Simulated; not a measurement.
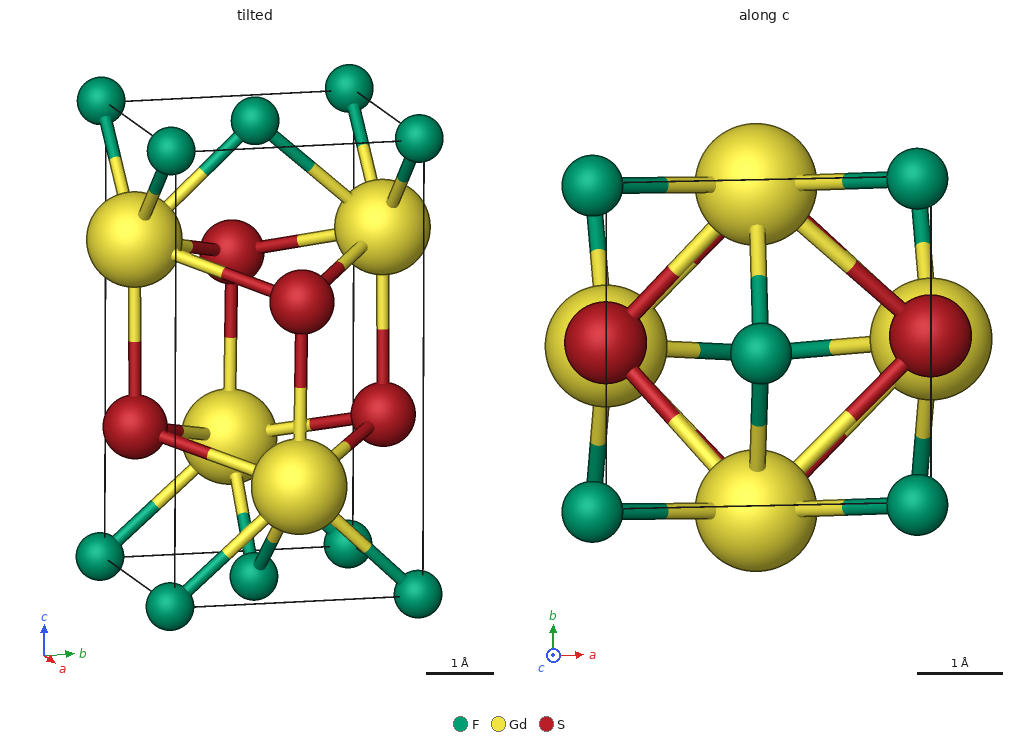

We look at a ball-and-stick model of the crystal slightly off an axis and along the c axis. The unit cell is outlined; an atom on or near a face, edge or corner is repeated at each equivalent position. Cell: a = 3.85 Å, b = 3.87 Å, c = 7.03 Å, α = 90.17°, β = 89.47°, γ = 88.78°.

The initial geometry was a structure as deposited in the Crystallography Open Database. The cell was then strained or its atoms displaced on purpose. It was run through an electronic-structure code as a DFT input.

Q: Give a description of the structure.

A: The compound is GdSF. There is no symmetry operation other than the lattice translations (P1). It is a distorted form of a primitive tetragonal structure, space group P4/nmm (No. 129) within 0.45 Å: PbFCl type. Cell content 2 Gd, 2 S, 2 F; Z = 2. F is coordinated by four Gd in a distorted tetrahedral arrangement at about 2.6 to 2.7 Å. Around each Gd lie five S and four F (about 2.7 to 3.0 Å to S, 2.6 to 2.7 Å to F). The coordination shell of S holds five Gd at about 2.7 to 3.0 Å. The bonds build a three-dimensional framework.

Level of theory and settings: DFT PBE+U, scalar-relativistic, plane waves, PAW, a cutoff energy of 420 eV, Brillouin-zone sampling on a 6×6×4 mesh, Gaussian smearing of 0.05 eV, U_eff = 6.00 eV on Gd f, collinear spins.

Q: Which atoms carry magnetic moments in this run, and how do they order?

A: The state reached is ferromagnetic. Sizes: Gd 6.9 μB; net moment 14.0 μB in the run's cell of 6 atoms.

Q: What is the electronic character?

A: A semiconductor at this level, with a gap of 1.07 eV on the k-mesh.

Q: Does this geometry sit at a stationary point of the energy?

A: No. The largest force is 1.99 eV/Å, on Gd. The pressure is -0.2 GPa. The stress isn't hydrostatic: its largest component is 4.5 GPa in size.

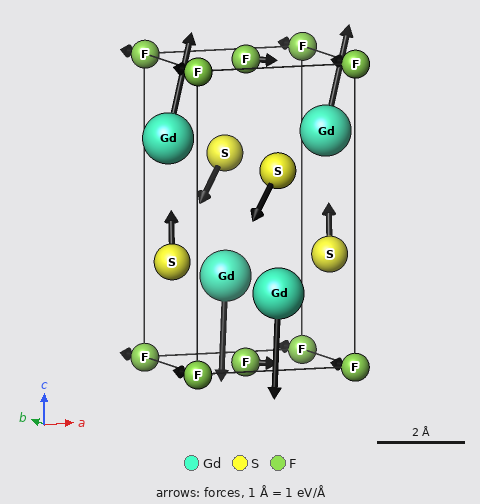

The forces as arrows. The run's cell of 6 atoms is drawn, so axes and origin can differ from the first picture.

The PBE+U single point behind this (6 atoms in its input) took 54 s on 4 threads of Arm Neoverse V1, with a peak memory of 0.93 GiB. The command was `dft run input.yaml --threads 4 --pin off --max-ram 8192MiB --backend cpu --events-out ev --progress --plain --runs-dir out`. The host was shared with other jobs. The program was a development build.
